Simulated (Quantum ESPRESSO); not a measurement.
**A series of single points on Ti**

System: Ti (Fm-3m, 1 atom in the cell).
Method: Kohn-Sham DFT of a periodic cell, r2SCAN, SG15 PBE 1.2, no spin polarisation (Quantum ESPRESSO 7.5).

The 7 runs differ only in the geometry, by an even scaling of the cell at fixed fractional positions. The structure derives from an entry of the Crystallography Open Database.

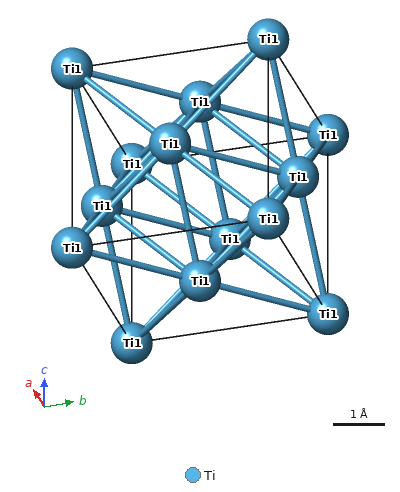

Figure 1. The structure of run 4 (ball-and-stick view of the cell 4 times as large as that of the calculation, set on its symmetry axes, seen at an oblique angle; atoms are numbered from 1 in the order of the input). An atom can appear more than once, as a periodic image.

## Input of run 4
```
&CONTROL
  calculation = 'scf'
  prefix = 'pwscf'
  outdir = './tmp'
  pseudo_dir = './pseudo'
  tstress = .true.
  disk_io = 'nowf'
/
&SYSTEM
  ibrav = 0
  nat = 1
  ntyp = 1
  ecutwfc = 70
  nbnd = 12
  input_dft = 'r2scan'
  occupations = 'smearing'
  smearing = 'fd'
  degauss = 0.00367493
  nosym = .true.
  nr1 = 32
  nr2 = 32
  nr3 = 32
/
&ELECTRONS
  conv_thr = 1d-08
  electron_maxstep = 120
  mixing_beta = 0.5
/
ATOMIC_SPECIES
Ti    47.8670 Ti_ONCV_PBE-1.2.upf
CELL_PARAMETERS angstrom
   0.0000000000    2.0300000000    2.0300000000
   2.0300000000    0.0000000000    2.0300000000
   2.0300000000    2.0300000000    0.0000000000
ATOMIC_POSITIONS crystal
Ti     0.0000000000    0.0000000000    0.0000000000
K_POINTS automatic
8 8 8 0 0 0
```

Command:
```bash
OMP_NUM_THREADS=1 mpirun -n 2 pw.x -nk 2 -in pw.in > pw.out
```

Run 3 differs from it as follows:
```diff
-   0.0000000000    2.0300000000    2.0300000000
-   2.0300000000    0.0000000000    2.0300000000
-   2.0300000000    2.0300000000    0.0000000000
+   0.0000000000    2.0163754284    2.0163754284
+   2.0163754284    0.0000000000    2.0163754284
+   2.0163754284    2.0163754284    0.0000000000
```

## Results, with one run withheld

```csv
run,volume per atom (Å³),"free energy per atom, from the lowest run given (meV)",pressure (GPa)
1,15.727,68.53,13.69
2,16.062,43.18,10.58
3,16.396,?,?
4,16.731,10.79,5.03
5,17.065,2.89,2.54
6,17.400,0.00,0.23
7,17.735,1.74,−1.90
```

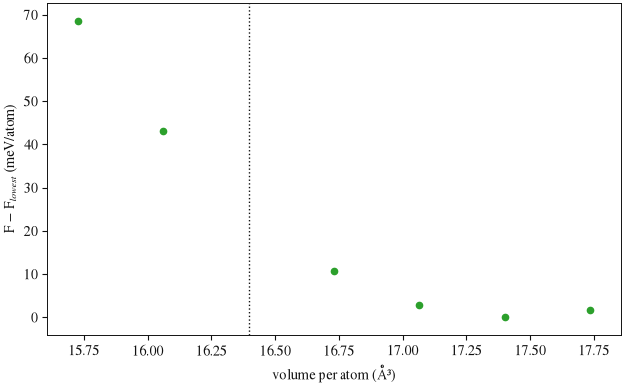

Figure 2. Free energy per atom of the runs given; the dotted line marks run 3.

Estimate the energy of run 3 from the others.

A cubic polynomial in V^(−2/3) (the Birch–Murnaghan form), fitted to the 6 runs given, misses them by at most 0.01 meV per atom. With x = V^(−2/3) − 0.15268 Å⁻², it reads F = 9.841 + 4941.1 x + 6.075e+05 x² − 2.5377e+06 x³ (meV per atom). At run 3 it gives 24.11 meV per atom, and the run itself gives 24.08. The slope of the fit gives a pressure −dF/dV of 7.72 GPa there, and the run prints 7.70 GPa. The fit has its minimum at 17.437 Å³ per atom, where V d²F/dV² gives 115 GPa: the bulk modulus at this level, since symmetry fixes the shape and the positions.

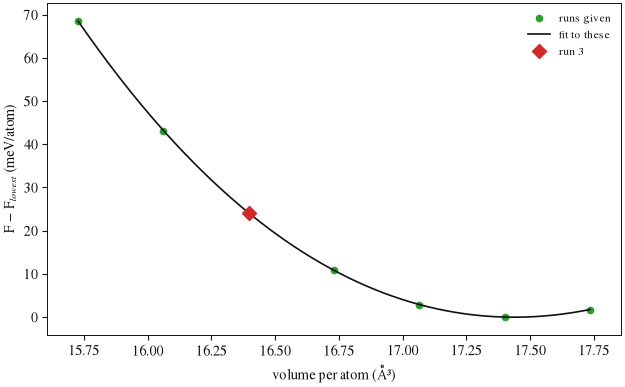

Figure 3. The fit and the withheld run.

## Some lines of the output (run 3)
```
[...]
     unit-cell volume          =     110.6473 (a.u.)^3
     number of k points=   260  Fermi-Dirac smearing, width (Ry)=  0.0037
     total energy              =    -115.34913453 Ry
     total energy              =    -115.38859817 Ry
     total energy              =    -115.39206382 Ry
     total energy              =    -115.39227650 Ry
     total energy              =    -115.39230005 Ry
     total energy              =    -115.39230119 Ry
     total energy              =    -115.39230123 Ry
     the Fermi energy is    14.4625 ev
!    total energy              =    -115.39230124 Ry
     The total energy is F=E-TS. E is the sum of the following terms:
     Computing stress (Cartesian axis) and pressure
          total   stress  (Ry/bohr**3)                   (kbar)     P=       77.03
```

Notes: Further notes kept with the run: potentials made for another functional. Points of doubt noted for this run: coarse mesh; potentials made for another functional.

Time and hardware: 7 timed runs behind this (r2SCAN single point) needed 31 to 35 s of wall time each (median 32 s), on 2 MPI ranks of AMD EPYC 9R45 (Zen 5). The hosts were shared, so the times are rough.
